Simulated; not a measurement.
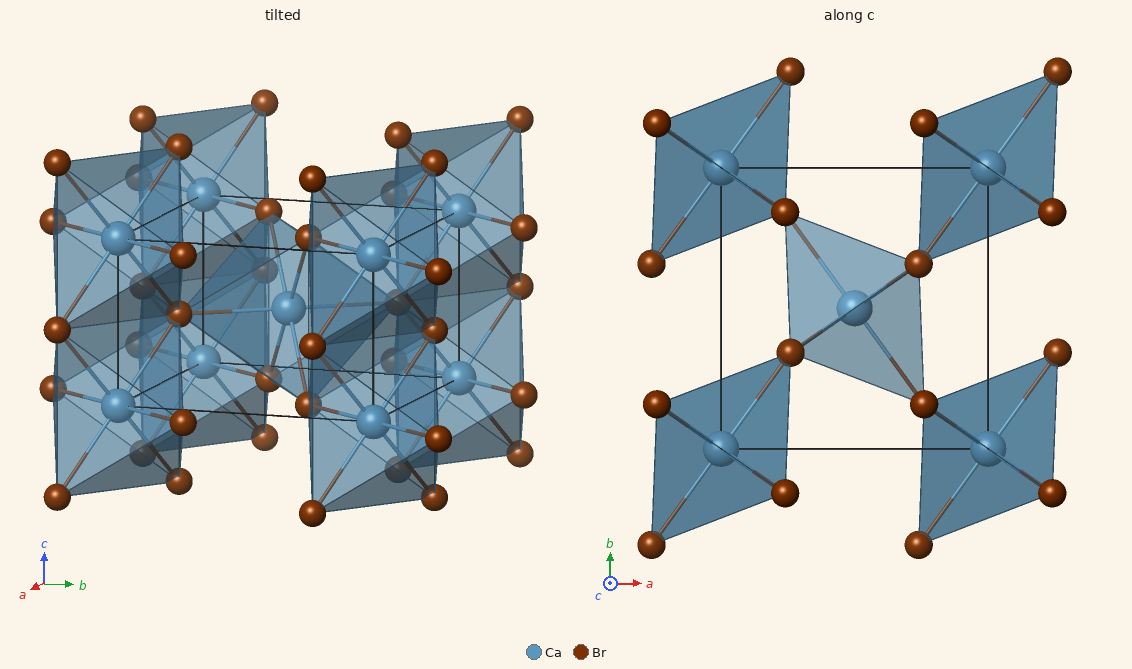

Structure drawing (polyhedral), viewed slightly off an axis and along the c axis. The outline marks the simulation cell. Some atoms of the next cells are drawn as well.

Input for the calculation:
```yaml
crystal:
  lattice:
    - [6.5041580911, 0.0, 0.0]
    - [0.0, 6.8440317309, 0.0]
    - [0.0, 0.0, 4.2972092224]
  atoms:
    - { symbol: Ca, position: [0.0, 0.0, 0.0] }
    - { symbol: Ca, position: [0.5, 0.5, 0.5] }
    - { symbol: Br, position: [0.2601886701, 0.3417701069, 0.0] }
    - { symbol: Br, position: [0.7398113299, 0.6582298931, 0.0] }
    - { symbol: Br, position: [0.7601886701, 0.1582298931, 0.5] }
    - { symbol: Br, position: [0.2398113299, 0.8417701069, 0.5] }
kpoints:
  mp_grid: { grid: [4, 4, 6] }
hamiltonian:
  xc: pbesol
scf:
  occupations: { method: fixed }
phonons:
  method: dfpt
  dielectric: true
  qpoints: [[0, 0, 0]]
  rigid_motions: translations
```
Run as:
```sh
dft run input.yaml --threads 2 --pin off --max-ram 20275MiB --backend cpu --events-out ev --progress --plain --runs-dir out
```

The calculation used an electronic-structure code, DFT, PBEsol, plane waves, PAW, with a kinetic-energy cutoff of 420 eV, k-points on a 4×4×6 grid, no spin polarisation.

Metal or not?

An insulator at this level, with a gap of 4.51 eV, direct.

How strongly do the electrons screen (ε∞)?

ε∞ averages 3.3.

Provenance: a structure as deposited in the Crystallography Open Database. Earlier steps of the study may have refined or changed the cell and positions. A calculation with the program used it as input.

The PBEsol phonon run behind this took 2 min of wall time on 2 threads of AMD EPYC 7R13 (Zen 3), with a peak memory of 1.9 GiB. The host was shared with other jobs. The program was a development build.
